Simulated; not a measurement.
The cell of CdTe (P6_3mc). Source of the atomic positions: the geometry relaxed with the program, DFT, r2SCAN+rVV10, plane waves, PAW.

```xyz
4
Lattice="4.6028 0.0000 0.0000 -2.3014 3.9862 0.0000 0.0000 0.0000 7.5519" Properties=species:S:1:pos:R:3 pbc="T T T"
Cd    0.0000    2.6575    0.0032
Cd    2.3014    1.3287    3.7791
Te    0.0000    2.6575    2.8288
Te    2.3014    1.3287    6.6047
```

Question: Take as void every point where the procrystal density (the sum of the densities of spherically averaged neutral Hartree-Fock atoms) is below 0.007 e/bohr³. From Rb on the atoms have core potentials, so only their outer electrons count. What do the voids look like?

Answer: The voids take about 30 % of the cell (41 Å³ of 138.6 Å³) and are bounded by about 77 Å² of surface per cell. Where they connect, they form a three-dimensional network.

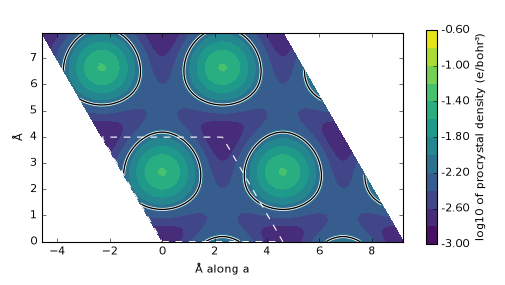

The procrystal density on the section z = 0.167 (parallel to a and b; the dashed line is one cell); the black line bounds the voids.

The r2SCAN+rVV10 relaxation behind this (4 atoms in its input) took 43 s of wall time on 2 threads of AMD EPYC 7R13 (Zen 3), with a peak memory of 1.1 GiB. The host was shared with other jobs. The program was a development build.
